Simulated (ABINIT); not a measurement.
Optical-spectrum calculation of TiTe₂ (part 2 of 2)

The same run, continued: TiTe₂ (P-3m1, 3 atoms in the cell); Kohn-Sham DFT of a periodic cell, PBE, unnamed-code NC PBE, no spin polarisation (ABINIT 10.8.3); cutoff 1142.88 eV, 8×8×4 k-mesh, fermi-dirac of 0.05 eV. The structure derives from an entry of the Crystallography Open Database.

## Output, continued
```
 ------------------------------------------------
 Atom  Sphere_radius  Integrated_density
    1        2.00000         11.97251156
    2        2.00000         11.97251156
    3        2.00000          9.48503525
================================================================================

 ----iterations are completed or convergence reached----

 Mean square residual over all n,k,spin=   21.354E-09; max=  86.826E-07
 reduced coordinates (array xred) for    3 atoms
       0.333333333333      0.666666666667      0.737200000000
       0.666666666667      0.333333333333      0.262800000000
       0.000000000000      0.000000000000      0.000000000000
 rms dE/dt=  3.4847E-03; max dE/dt=  7.3923E-03; dE/dt below (all hartree)
    1       0.000000000000     -0.000000000000      0.007392252045
    2      -0.000000000000      0.000000000000     -0.007392252045
    3       0.000000000000      0.000000000000      0.000000000000

 cartesian coordinates (angstrom) at end:
    1      0.00000000000000     2.18065196528550     4.79032559674307
    2      1.88849999871577     1.09032598264275     1.70767439883896
    3      0.00000000000000     0.00000000000000     0.00000000000000

 cartesian forces (hartree/bohr) at end:
    1     -0.00000000000000     0.00000000000000    -0.00060200235753
    2      0.00000000000000    -0.00000000000000     0.00060200235753
    3     -0.00000000000000    -0.00000000000000    -0.00000000000000
 frms,max,avg= 2.8378663E-04 6.0200236E-04   0.000E+00  0.000E+00  0.000E+00 h/b

 cartesian forces (eV/Angstrom) at end:
    1     -0.00000000000000     0.00000000000000    -0.03095620587103
    2      0.00000000000000    -0.00000000000000     0.03095620587103
    3     -0.00000000000000    -0.00000000000000    -0.00000000000000
 frms,max,avg= 1.4592895E-02 3.0956206E-02   0.000E+00  0.000E+00  0.000E+00 e/A
 length scales=  7.137495572700  7.137495572700 12.279440357800 bohr
              =  3.776999997432  3.776999997432  6.497999995582 angstroms
 Fermi (or HOMO) energy (hartree) =   0.22360   Average Vxc (hartree)=  -0.38184
 Eigenvalues (hartree) for nkpt=  30  k points:
 kpt#   1, nband= 27, wtk=  0.00781, kpt=  0.0000  0.0000  0.1250 (reduced coord)
  -1.88760   -1.11649   -1.11649   -1.11632   -1.11632   -1.11556   -1.11556   -1.11550
  -1.11550   -1.11518   -1.11511   -1.01484   -1.01484   -1.01382   -0.22916   -0.17839
   0.03954    0.16382    0.16382    0.21890    0.23946    0.23946    0.25471    0.26266
   0.26266    0.34001    0.34001
      occupation numbers for kpt#   1
   2.00000    2.00000    2.00000    2.00000    2.00000    2.00000    2.00000    2.00000
   2.00000    2.00000    2.00000    2.00000    2.00000    2.00000    2.00000    2.00000
   2.00000    2.00000    2.00000    1.85632    0.00036    0.00036    0.00000    0.00000
   0.00000    0.00000    0.00000
 prteigrs : prtvol=0 or 1, do not print more k-points.

--- !EnergyTerms
iteration_state     : {dtset: 1, }
comment             : Components of total free energy in Hartree
kinetic             :  1.52241415455038E+02
hartree             :  7.14383421213933E+01
xc                  : -6.36100867998998E+01
Ewald energy        : -1.59232670159950E+02
psp_core            :  6.80557914757381E+00
local_psp           : -2.15375465673882E+02
non_local_psp       : -6.96286076153888E+01
internal            : -2.77361493525115E+02
'-kT*entropy'       : -4.94590531282952E-04
total_energy        : -2.77361988115646E+02
total_energy_eV     : -7.54740418856805E+03
band_energy         : -3.12667905259083E+01
...

 Cartesian components of stress tensor (hartree/bohr^3)
  sigma(1 1)= -2.22263831E-05  sigma(3 2)=  0.00000000E+00
  sigma(2 2)= -2.22263836E-05  sigma(3 1)=  0.00000000E+00
  sigma(3 3)= -5.57650645E-05  sigma(2 1)=  0.00000000E+00

-Cartesian components of stress tensor (GPa)         [Pressure=  9.8284E-01 GPa]
- sigma(1 1)= -6.53922769E-01  sigma(3 2)=  0.00000000E+00
- sigma(2 2)= -6.53922782E-01  sigma(3 1)=  0.00000000E+00
- sigma(3 3)= -1.64066484E+00  sigma(2 1)=  0.00000000E+00

================================================================================
== DATASET  2 ==================================================================

--- !DatasetInfo
iteration_state: {dtset: 2, }
dimensions: {natom: 3, nkpt: 30, mband: 32, nsppol: 1, nspinor: 1, nspden: 1, mpw: 7069, }
cutoff_energies: {ecut:  42.0, pawecutdg:  -1.0, }
electrons: {nelect:   4.40000000E+01, charge:   0.00000000E+00, occopt:   3.00000000E+00, tsmear:   1.83746611E-03, }
meta: {optdriver: 0, ionmov: 0, optcell: 0, iscf: -3, paral_kgb: 0, }
...

 mkfilename : getden/=0, take file _DEN from output of DATASET   1.

 Exchange-correlation functional for the present dataset will be:
  GGA: Perdew-Burke-Ernzerhof functional - ixc=11
  J.P.Perdew, K.Burke, M.Ernzerhof, PRL 77, 3865 (1996)

 Real(R)+Recip(G) space primitive vectors, cartesian coordinates (Bohr,Bohr^-1):
 R(1)=  7.1374956  0.0000000  0.0000000  G(1)=  0.1401052  0.0808898  0.0000000
 R(2)= -3.5687478  6.1812525  0.0000000  G(2)=  0.0000000  0.1617795  0.0000000
 R(3)=  0.0000000  0.0000000 12.2794404  G(3)=  0.0000000  0.0000000  0.0814369
 Unit cell volume ucvol=  5.4175248E+02 bohr^3
 Angles (23,13,12)=  9.00000000E+01  9.00000000E+01  1.20000000E+02 degrees

 getcut: wavevector=  0.0000  0.0000  0.0000  ngfft=  45  45  72
         ecut(hartree)=     42.000   => boxcut(ratio)=   2.00985
--------------------------------------------------------------------------------

================================================================================

--- !BeginCycle
iteration_state: {dtset: 2, }
solver: {iscf: -3, nstep: 120, nline: 4, wfoptalg: 0, }
tolerances: {tolwfr: 1.00E-12, }
...

     iter   Etot(hartree)      deltaE(h)  residm     vres2
 Non-SCF case, kpt    1 (  0.00000  0.00000  0.12500), residuals and eigenvalues=
  9.02E-13  3.11E-13  5.24E-13  4.52E-13  1.36E-13  4.15E-13  4.27E-13  2.55E-13
  2.05E-13  3.61E-13  8.31E-13  4.69E-13  8.30E-13  5.55E-13  8.37E-13  8.64E-13
  9.65E-13  5.82E-13  6.52E-13  7.99E-13  2.95E-13  7.99E-13  5.54E-13  6.58E-13
  4.29E-13  8.71E-13  8.10E-13  8.66E-13  4.37E-13  8.22E-13  3.17E-13  1.67E-09
 -1.8876E+00 -1.1165E+00 -1.1165E+00 -1.1163E+00 -1.1163E+00 -1.1156E+00
 -1.1156E+00 -1.1155E+00 -1.1155E+00 -1.1152E+00 -1.1151E+00 -1.0148E+00
 -1.0148E+00 -1.0138E+00 -2.2916E-01 -1.7839E-01  3.9544E-02  1.6382E-01
  1.6382E-01  2.1890E-01  2.3946E-01  2.3946E-01  2.5471E-01  2.6266E-01
  2.6266E-01  3.4001E-01  3.4001E-01  4.1524E-01  4.5428E-01  5.1197E-01
  5.1197E-01  5.4566E-01
 prteigrs : prtvol=0 or 1, do not print more k-points.

--- !ResultsGS
iteration_state: {dtset: 2, }
comment   : Summary of ground state results
lattice_vectors:
- [  7.1374956,   0.0000000,   0.0000000, ]
- [ -3.5687478,   6.1812525,   0.0000000, ]
- [  0.0000000,   0.0000000,  12.2794404, ]
lattice_lengths: [   7.13750,    7.13750,   12.27944, ]
lattice_angles: [ 90.000,  90.000, 120.000, ] # degrees, (23, 13, 12)
lattice_volume:   5.4175248E+02
convergence: {deltae:  0.000E+00, res2:  0.000E+00, residm:  9.982E-13, diffor:  0.000E+00, }
etotal    :  -2.77361988E+02
entropy   :   0.00000000E+00
fermie    :   2.23604312E-01
cartesian_stress_tensor: null
pressure_GPa: null
xred      :
- [  3.3333E-01,   6.6667E-01,   7.3720E-01, Te]
- [  6.6667E-01,   3.3333E-01,   2.6280E-01, Te]
- [  0.0000E+00,   0.0000E+00,   0.0000E+00, Ti]
cartesian_forces: null
force_length_stats: {min: null, max: null, mean: null, }
...

 Integrated electronic density in atomic spheres:
 ------------------------------------------------
 Atom  Sphere_radius  Integrated_density
    1        2.00000         11.97251157
    2        2.00000         11.97251157
    3        2.00000          9.48503514
================================================================================

 ----iterations are completed or convergence reached----

 Mean square residual over all n,k,spin=   57.039E-14; max=  99.820E-14
 reduced coordinates (array xred) for    3 atoms
       0.333333333333      0.666666666667      0.737200000000
       0.666666666667      0.333333333333      0.262800000000
       0.000000000000      0.000000000000      0.000000000000

 cartesian coordinates (angstrom) at end:
    1      0.00000000000000     2.18065196528550     4.79032559674307
    2      1.88849999871577     1.09032598264275     1.70767439883896
    3      0.00000000000000     0.00000000000000     0.00000000000000
 length scales=  7.137495572700  7.137495572700 12.279440357800 bohr
              =  3.776999997432  3.776999997432  6.497999995582 angstroms
 Eigenvalues (hartree) for nkpt=  30  k points:
 kpt#   1, nband= 32, wtk=  0.00781, kpt=  0.0000  0.0000  0.1250 (reduced coord)
  -1.88760   -1.11649   -1.11649   -1.11632   -1.11632   -1.11556   -1.11556   -1.11550
  -1.11550   -1.11518   -1.11511   -1.01484   -1.01484   -1.01382   -0.22916   -0.17839
   0.03954    0.16382    0.16382    0.21890    0.23946    0.23946    0.25471    0.26266
   0.26266    0.34001    0.34001    0.41524    0.45428    0.51197    0.51197    0.54566
      occupation numbers for kpt#   1
   2.00000    2.00000    2.00000    2.00000    2.00000    2.00000    2.00000    2.00000
   2.00000    2.00000    2.00000    2.00000    2.00000    2.00000    2.00000    2.00000
   2.00000    2.00000    2.00000    1.85632    0.00036    0.00036    0.00000    0.00000
   0.00000    0.00000    0.00000    0.00000    0.00000    0.00000    0.00000    0.00000
 prteigrs : prtvol=0 or 1, do not print more k-points.

--- !EnergyTerms
iteration_state     : {dtset: 2, }
comment             : Components of total free energy in Hartree
kinetic             :  1.52241414807818E+02
hartree             :  7.14383421213933E+01
xc                  : -6.36100867998998E+01
Ewald energy        : -1.59232670159950E+02
psp_core            :  6.80557914757381E+00
local_psp           : -2.15375465673882E+02
non_local_psp       : -6.96286073254313E+01
internal            : -2.77361493882377E+02
'-kT*entropy'       : -4.94590559068157E-04
total_energy        : -2.77361988472937E+02
...

--- !EnergyTermsDC
iteration_state     : {dtset: 2, }
comment             : '"Double-counting" decomposition of free energy'
band_energy         : -3.12667905278200E+01
Ewald energy        : -1.59232670159950E+02
psp_core            :  6.80557914757381E+00
xc_dc               : -9.36676119848815E+01
internal            : -2.77361493525078E+02
'-kT*entropy'       : -4.94590559068157E-04
total_energy_dc     : -2.77361988115637E+02
...

================================================================================
== DATASET  3 ==================================================================

--- !DatasetInfo
iteration_state: {dtset: 3, }
dimensions: {natom: 3, nkpt: 30, mband: 28, nsppol: 1, nspinor: 1, nspden: 1, mpw: 7069, }
cutoff_energies: {ecut:  42.0, pawecutdg:  -1.0, }
electrons: {nelect:   4.40000000E+01, charge:   0.00000000E+00, occopt:   3.00000000E+00, tsmear:   1.83746611E-03, }
meta: {optdriver: 8, wfk_task: 7, }
...

 mkfilename : getwfk/=0, take file _WFK from output of DATASET   2.

 Exchange-correlation functional for the present dataset will be:
  GGA: Perdew-Burke-Ernzerhof functional - ixc=11
  J.P.Perdew, K.Burke, M.Ernzerhof, PRL 77, 3865 (1996)

--------------------------------------------------------------------------------

 Computation of velocity matrix elements (DDK)

 Parameters extracted from the Abinit header:
    ecut:     42.0
    nkpt:    256
    mband:   32
    nsppol:  1
    nspinor: 1
    useylm:  0
    inclvkb: 2
    bmin: 1, bmax: 32
    Computing diagonal and off-diagonal matrix elements
    Between band index bmin: 1, bmax: 32

== END DATASET(S) ==============================================================
================================================================================

 -outvars: echo values of variables after computation  --------
            acell      7.1374955727E+00  7.1374955727E+00  1.2279440358E+01 Bohr
           etotal1    -2.7736198812E+02
           etotal2    -2.7736198812E+02
           etotal3     0.0000000000E+00
            fcart1    -3.5210327152E-28  2.0328691859E-28 -6.0200235753E-04
                       4.0240373888E-28 -5.8081976740E-29  6.0200235753E-04
                      -5.0300467360E-29 -1.4520494185E-28 -0.0000000000E+00
            fcart3     0.0000000000E+00  0.0000000000E+00  0.0000000000E+00
                       0.0000000000E+00  0.0000000000E+00  0.0000000000E+00
                       0.0000000000E+00  0.0000000000E+00  0.0000000000E+00
            rprim      1.0000000000E+00  0.0000000000E+00  0.0000000000E+00
                      -5.0000000000E-01  8.6602540380E-01  0.0000000000E+00
                       0.0000000000E+00  0.0000000000E+00  1.0000000000E+00
           strten1    -2.2226383141E-05 -2.2226383592E-05 -5.5765064514E-05
                       0.0000000000E+00  0.0000000000E+00  0.0000000000E+00
           strten3     0.0000000000E+00  0.0000000000E+00  0.0000000000E+00
                       0.0000000000E+00  0.0000000000E+00  0.0000000000E+00
           xangst      5.9117966234E-17  2.1806519653E+00  4.7903255967E+00
                       1.8884999987E+00  1.0903259826E+00  1.7076743988E+00
                       0.0000000000E+00  0.0000000000E+00  0.0000000000E+00
             xred      3.3333333333E-01  6.6666666667E-01  7.3720000000E-01
                       6.6666666667E-01  3.3333333333E-01  2.6280000000E-01
                       0.0000000000E+00  0.0000000000E+00  0.0000000000E+00
 Calculation completed.
```

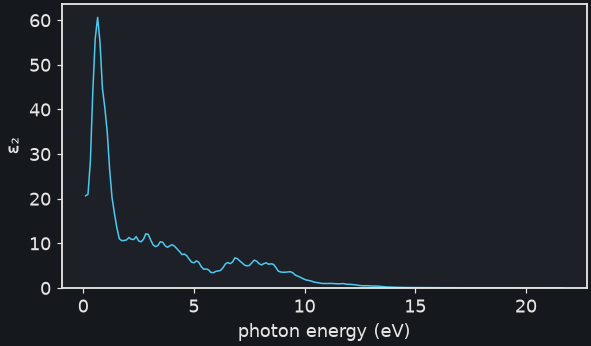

*Imaginary part of the dielectric function (first component that the program prints).*

The highest peak, 60.6, lies at 0.65 eV.

The run was set up as follows.

## Input
```
# Datasets
ndtset 3

# Pseudopotentials
pp_dirpath "./"
pseudos "Te.upf, Ti.upf"

# Structure
acell 7.1374955727 7.1374955727 12.2794403578
rprim
     1.0000000000     0.0000000000     0.0000000000
    -0.5000000000     0.8660254038     0.0000000000
     0.0000000000     0.0000000000     1.0000000000
ntypat 2
znucl 52 22
natom 3
typat 1 1 2
xred
            1/3            2/3   0.7372000000
            2/3            1/3   0.2628000000
            0.0            0.0            0.0

# Plane-wave basis
ecut 42.0

# k points
ngkpt 8 8 4
nshiftk 1
shiftk 0.0 0.0 0.5
istwfk *1

# Exchange and correlation
ixc 11

# Bands and occupations
occopt 3
tsmear 0.05 eV

# SCF cycle
nstep 80

# Output
iomode 3
prteig 0
prtebands 0

# Dataset 1: ground state
nband1 27
tolvrs1 1.0e-12
prtden1 1
prtwf1 0
kptopt1 1

# Dataset 2: empty bands at fixed density
iscf2 -3
getden2 1
nband2 32
nbdbuf2 4
tolwfr2 1.0e-12
nstep2 120
prtden2 0
kptopt2 1

# Dataset 3: wave functions and velocity matrix elements in the full zone
optdriver3 8
wfk_task3 "wfk_optics_fullbz"
getwfk3 2
nband3 28
kptopt3 1
prtevk3 1
inclvkb3 2
```

## File optic.abi
```
&FILES
 ddkfile_1 = 'runo_DS3_1_EVK.nc',
 ddkfile_2 = 'runo_DS3_2_EVK.nc',
 ddkfile_3 = 'runo_DS3_3_EVK.nc',
 wfkfile = 'runo_DS3_WFK.nc'
/
&PARAMETERS
 broadening = 0.005512,
 domega = 0.002,
 maxomega = 0.8,
 scissor = 0.000000,
 tolerance = 0.002
/
&COMPUTATIONS
 num_lin_comp = 2,
 lin_comp = 11,33,
 num_nonlin_comp = 0
/
```

Run as:
```bash
abinit run.abi > log 2>&1
optic optic.abi > optic.log 2>&1
```

## Key numbers

```tsv
quantity	value
outcome	converged
space group (tolerance 0.01 Å)	P-3m1 (164)
electrons treated	44
free energy	−7547.4042 eV
Fermi energy	6.085 eV
pressure	0.98 GPa
largest force (length of the vector)	0.031 eV/Å
hardware	1 thread of Arm Neoverse V1, 112 GiB of memory available, shared host
```

## Notes

Points of doubt noted for this run: no intraband term.
